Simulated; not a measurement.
# Single-point calculation of SrNbO3 (part 2 of 2)

Continued. System: SrNbO3 (slab, 15 atoms in the cell). Method: DFT PBE, scalar-relativistic, plane waves, PAW, no spin polarisation; cutoff 420 eV, 6×6×1 k-mesh, Gaussian smearing of 0.1 eV. The structure derives from a Materials Project entry.

Geometry of the input (Å; fractional positions):
```
5.7446  0.0000  0.0000
-2.8723  4.9750  0.0000
0.0000  0.0000  20.8631
Sr 0.3333  0.6667  0.3595
O  0.8333  0.6667  0.3595
O  0.3333  0.1667  0.3595
O  0.8333  0.1667  0.3595
Nb 0.6667  0.3333  0.4157
Sr 0.0000  0.0000  0.4719
O  0.5000  0.0000  0.4719
O  0.0000  0.5000  0.4719
O  0.5000  0.5000  0.4719
Nb 0.3333  0.6667  0.5281
Sr 0.6667  0.3333  0.5843
O  0.1667  0.3333  0.5843
O  0.6667  0.8333  0.5843
O  0.1667  0.8333  0.5843
Nb 0.0000  0.0000  0.6405
```

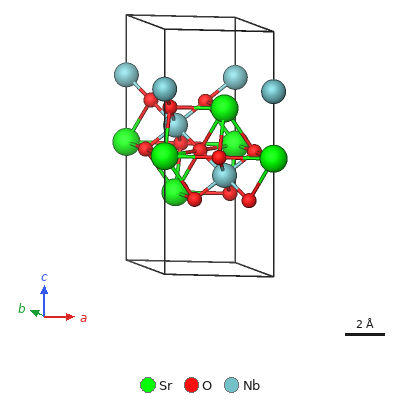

**Figure 1.** The structure (ball-and-stick view of the cell of the calculation, with the vacuum cut short, seen slightly off an axis).

### Output, continued
```
--- Per-component energies (eV) ---
  E_band       = -1840.413948
  E_kinetic    = 3472.515924
  E_local      = -81011.690816  (includes V_loc(G=0)·N_el)
  E_nonlocal   = 1387.826531
  E_hartree    = 38515.431078
  E_xc         = -1705.289305
  E_vxc        = -1964.609017  (∫ρ·V_xc dr)
  E_paw        = -18719.893984  (= ΣΔE_a)
  E_vpaw       = -757.392452  (= ΣTr[D̂ρ^β])
  E_aug_tail   = 0.021692  (compensation charges beyond the density's cutoff)
  E_efield     = 0.009729  (sawtooth field / dipole correction)
  E_vefield    = 2.046938  (∫n·V_field dr)
  E_ewald      = 28654.371903
  E_smearing   = -0.091533  (= −TS)
  E_closure    = -0.000000  (closes the sum)
  Σ components = -29406.788783   (vs F -29406.788783, Δ=0.00e0)
--- Forces (eV/Å), atoms counted from 1 ---
  atom   1  Sr     0.00000000    -0.00000000    -0.87271019
  atom   2  O     -0.00000000    -1.80031503     2.52121232
  atom   3  O      1.55911855     0.90015752     2.52121232
  atom   4  O     -1.55911855     0.90015752     2.52121232
  atom   5  Nb     0.00000000    -0.00000000    -9.19391961
  atom   6  Sr     0.00000000     0.00000000    -2.24147819
  atom   7  O      0.00000000    -1.28114703     1.93879298
  atom   8  O      1.10950588     0.64057352     1.93879298
  atom   9  O     -1.10950588     0.64057352     1.93879298
  atom  10  Nb     0.00000000    -0.00000000    -0.69578907
  atom  11  Sr     0.00000000    -0.00000000    -1.07363406
  atom  12  O     -0.00000000    -1.10075462     1.25139392
  atom  13  O      0.95328146     0.55037731     1.25139392
  atom  14  O     -0.95328146     0.55037731     1.25139392
  atom  15  Nb     0.00000000    -0.00000000    -3.05668252
  max |Σ_I F_I| component: 1.60e-5 eV/Å
--- Stress (GPa, compression-positive) ---
       -2.549881       0.000000       0.000000
        0.000000      -2.549881       0.000000
        0.000000       0.000000      -2.739658
  P = ⅓ Tr σ = -2.6131 GPa (-26.131 kbar)
--- Band table (eV; the first three rows and the last of 7) ---
  k-point 0: bands = ["-55.5401", "-55.4757", "-54.1291", "-35.3178", "-33.7934", "-33.1969", "-31.7484", "-31.7484", "-31.7374", "-31.6230", "-31.6230", "-31.6223", "-30.3048", "-30.3048", "-30.2906", "-18.6522", "-18.2734", "-18.2734", "-17.8638", "-17.5421", "-17.5421", "-17.2028", "-17.2028", "-17.1398", "-15.9102", "-15.9102", "-15.7775", "-15.3152", "-15.0691", "-15.0691", "-14.6066", "-14.3571", "-14.3571", "-5.8590", "-5.8590", "-5.5128", "-5.2637", "-5.2271", "-5.2271", "-4.5673", "-4.3451", "-4.3451", "-3.8099", "-3.8099", "-3.5735", "-2.9045", "-2.9045", "-2.9035", "-2.1544", "-2.1544", "-1.8904", "-1.3523", "-1.0804", "-1.0804", "-0.4868", "-0.2879", "-0.2879", "0.5083", "0.7082", "0.7082", "0.8074", "0.9228", "0.9448", "0.9448", "2.0393", "2.0393", "2.2561", "2.5042", "2.5042", "4.0468", "4.1346", "4.1346", "4.3663", "4.4622", "4.4622", "4.8179", "4.9660"]
  k-point 1: bands = ["-55.5401", "-55.4757", "-54.1291", "-35.3178", "-33.7935", "-33.1970", "-31.7489", "-31.7487", "-31.7378", "-31.6228", "-31.6226", "-31.6216", "-30.3049", "-30.3045", "-30.2907", "-18.6835", "-18.3301", "-18.2909", "-17.8565", "-17.5612", "-17.5190", "-17.1991", "-17.1719", "-17.1084", "-15.8862", "-15.8480", "-15.7804", "-15.3149", "-15.1628", "-15.1066", "-14.5235", "-14.3167", "-14.3092", "-5.8598", "-5.8490", "-5.5252", "-5.3434", "-5.2320", "-5.1511", "-4.4983", "-4.3393", "-4.3264", "-3.8229", "-3.7835", "-3.5826", "-3.1837", "-3.1667", "-2.9359", "-2.3587", "-2.2259", "-2.0427", "-1.2925", "-1.1086", "-0.9659", "-0.5836", "-0.2759", "-0.1665", "0.5970", "0.7254", "0.7279", "0.8051", "0.8723", "0.9151", "0.9447", "2.0111", "2.0314", "2.3757", "2.5366", "2.5961", "4.1433", "4.1828", "4.2301", "4.4126", "4.5012", "4.5280", "4.7796", "4.9990"]
  k-point 2: bands = ["-55.5401", "-55.4757", "-54.1291", "-35.3178", "-33.7938", "-33.1971", "-31.7498", "-31.7491", "-31.7386", "-31.6222", "-31.6220", "-31.6204", "-30.3049", "-30.3039", "-30.2908", "-18.7517", "-18.3876", "-18.3239", "-17.8921", "-17.5960", "-17.5091", "-17.1659", "-17.1145", "-17.0279", "-15.8397", "-15.8152", "-15.7022", "-15.3194", "-15.2768", "-15.1699", "-14.4624", "-14.2245", "-14.1968", "-5.8625", "-5.8200", "-5.6504", "-5.5038", "-5.0317", "-4.9155", "-4.4827", "-4.2938", "-4.2823", "-3.9206", "-3.8209", "-3.6991", "-3.5639", "-3.5124", "-3.0010", "-2.7791", "-2.5905", "-2.1150", "-1.3868", "-0.9195", "-0.7372", "-0.6583", "-0.2777", "-0.0382", "0.3341", "0.4305", "0.7565", "0.9009", "0.9057", "1.1118", "1.2465", "1.9383", "1.9443", "2.4971", "2.6483", "2.6843", "4.1361", "4.1980", "4.2696", "4.3555", "4.7480", "4.7847", "4.8933", "5.3400"]
  k-point 6: bands = ["-55.5401", "-55.4757", "-54.1291", "-35.3179", "-33.7940", "-33.1972", "-31.7498", "-31.7496", "-31.7394", "-31.6218", "-31.6208", "-31.6206", "-30.3043", "-30.3042", "-30.2908", "-18.7100", "-18.6021", "-18.2716", "-17.9125", "-17.5735", "-17.5481", "-17.1538", "-17.0748", "-16.9590", "-15.8157", "-15.7363", "-15.6708", "-15.3205", "-15.3099", "-15.2833", "-14.3383", "-14.1952", "-14.1548", "-5.8558", "-5.8084", "-5.6291", "-5.4069", "-5.1331", "-4.9567", "-4.3574", "-4.2764", "-4.2763", "-4.0594", "-3.8492", "-3.6744", "-3.6189", "-3.5900", "-3.5574", "-2.7313", "-2.6667", "-2.6084", "-1.0739", "-1.0666", "-0.7588", "-0.6233", "-0.2229", "-0.1042", "0.2433", "0.4758", "0.5337", "1.0689", "1.1384", "1.2027", "1.3780", "1.7768", "1.9110", "2.6804", "2.6843", "2.7016", "4.1356", "4.1684", "4.1991", "4.2068", "4.5838", "5.2631", "5.5188", "5.5763"]
```

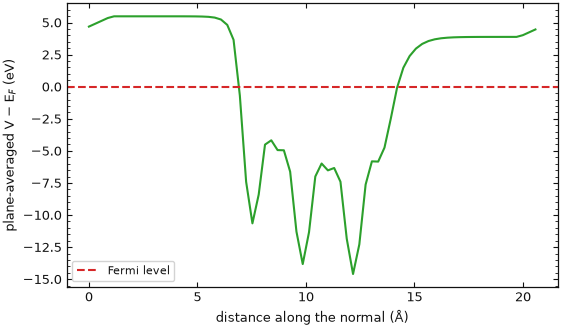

**Figure 2.** Plane average of the electrostatic potential energy of an electron across the cell, from the Fermi level. The vacuum level lies 3.88 eV above the Fermi level on the upper side and 5.48 eV on the lower.

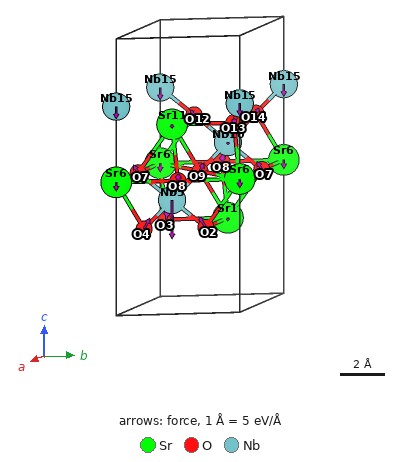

**Figure 3.** Forces on the atoms as pink arrows (ball-and-stick view of the cell of the calculation, with the vacuum cut short, seen slightly off an axis; atoms are numbered from 1 in the order of the input). The largest act on Nb5 (9.19 eV/Å); O2, O3, O4 (3.10 eV/Å); Nb15 (3.06 eV/Å). The geometry is not a stationary point of this energy.

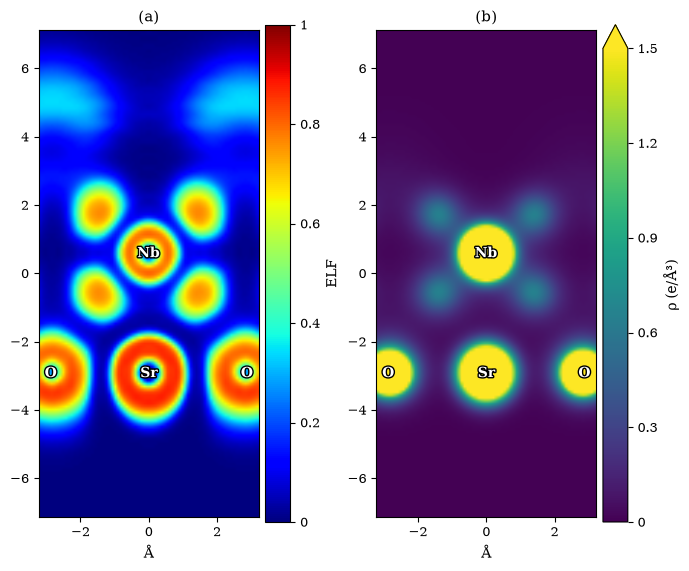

**Figure 4.** (a) electron localisation function; (b) valence electron density on the (100) plane of the calculation cell, a cut from vacuum to vacuum. Atoms in the plane: Sr, O and Nb. Sr–O (2.87 Å): ρ is about 0.11 e/Å³ halfway; the ELF is about 0.05 at the midpoint; no shared pair; the contact is polar. The density dies away to nearly zero in the vacuum. The strong features right at Sr and Nb lie inside the PAW spheres (semicore, d or f shells) and say nothing about bonding. The plotted fields are those of the smooth pseudo-waves, so they aren't physical inside the PAW spheres.

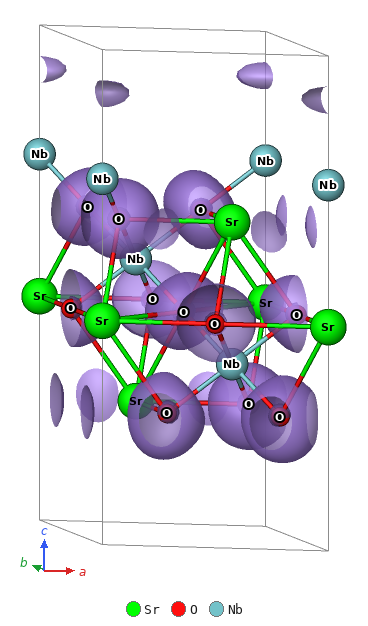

**Figure 5.** Isosurface of the electron localisation function at 0.6 (purple), seen slightly off an axis. Core shells and regions of very low density are left out. Sticks mark near contacts. Counts are for one cell; the picture repeats the cell along the surface. Along the contacts the grid gives the following. Nb–O (2.03 Å): the ELF peaks at about 0.80 in the valence shell of O, 0.6 Å from its nucleus, and drops to about 0.25 between the two atoms (no shared pair; the contact is polar). Sr–O (2.87 Å): the ELF is about 0.05 at the midpoint; no shared pair; the contact is polar.

### Key numbers

| quantity | value |
| --- | --- |
| outcome | converged |
| electrons treated | 123 |
| free energy | −29406.7888 eV |
| work function, top face | 3.88 eV |
| work function, bottom face | 5.48 eV |
| Fermi energy | 0.945 eV |
| gap on the k-point mesh | none (metallic) |
| work function (upper face) | 3.88 eV |
| largest force (length of the vector) | 9.194 eV/Å |
| wall time | 14 s (CPU time 27 s) |
| peak memory | 1 GiB |

### Remarks

The program warns: the density in the vacuum is higher than it should be, so vacuum levels may be off; the exchange-correlation potential is rough where the density is thin. The cell holds an odd number of electrons but the run has no spin polarisation.

Hardware: 2 threads of Intel Xeon 6975P-C (Granite Rapids). The host was shared with other jobs. The program was a development build.
